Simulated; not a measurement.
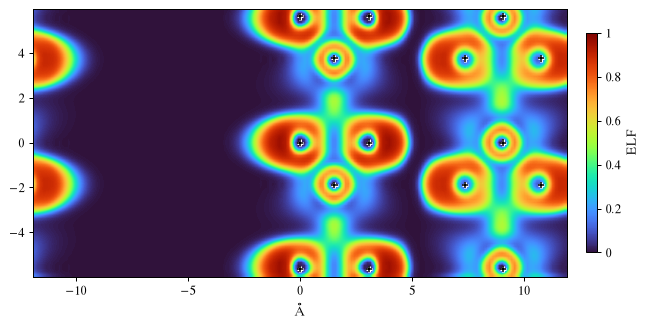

The ELF on a plane through atoms (crosses mark nuclei in the plane).

All numbers below come from an electronic-structure code, DFT PBE, scalar-relativistic, plane waves, PAW.

Candidates:
A. WSeS, a = 3.25 Å, b = 3.25 Å, c = 23.13 Å, α = 90.00°, β = 90.00°, γ = 120.00°. Space group P3m1; a cell that goes back to a database of computed crystals (as listed there, or changed since), not necessarily the ambient phase; started from the WSeS prototype, which need not be the ambient phase; the program warned that a starting moment wasn't kept; spin-polarised, but the moments vanished.
B. KCl, a = 3.89 Å, b = 3.89 Å, c = 3.89 Å, α = 90.00°, β = 90.00°, γ = 90.00°. Space group Pm-3m; started from the KCl prototype; changed on purpose from its base cell (volume × 1.040).

Question: Which system is this?

Answer: Candidate A: WSeS on the (110) plane of the conventional cell, which holds S, Se and W. W–S (2.43 Å): the ELF peaks at about 0.85 in the valence shell of S, 0.8 Å from its nucleus, and is about 0.50 at the midpoint. W–Se (2.54 Å): the ELF is about 0.55 at the midpoint.

Of two timed runs behind this (inputs of 2 to 6 atoms), the shorter took 1.1 s of wall time and the longer 94 s, on 4 threads of Intel Xeon Platinum 8259CL (Skylake/Cascade Lake). Of these: PBE single point, 1.1 s. The hosts were shared with other jobs. The program was a development build.
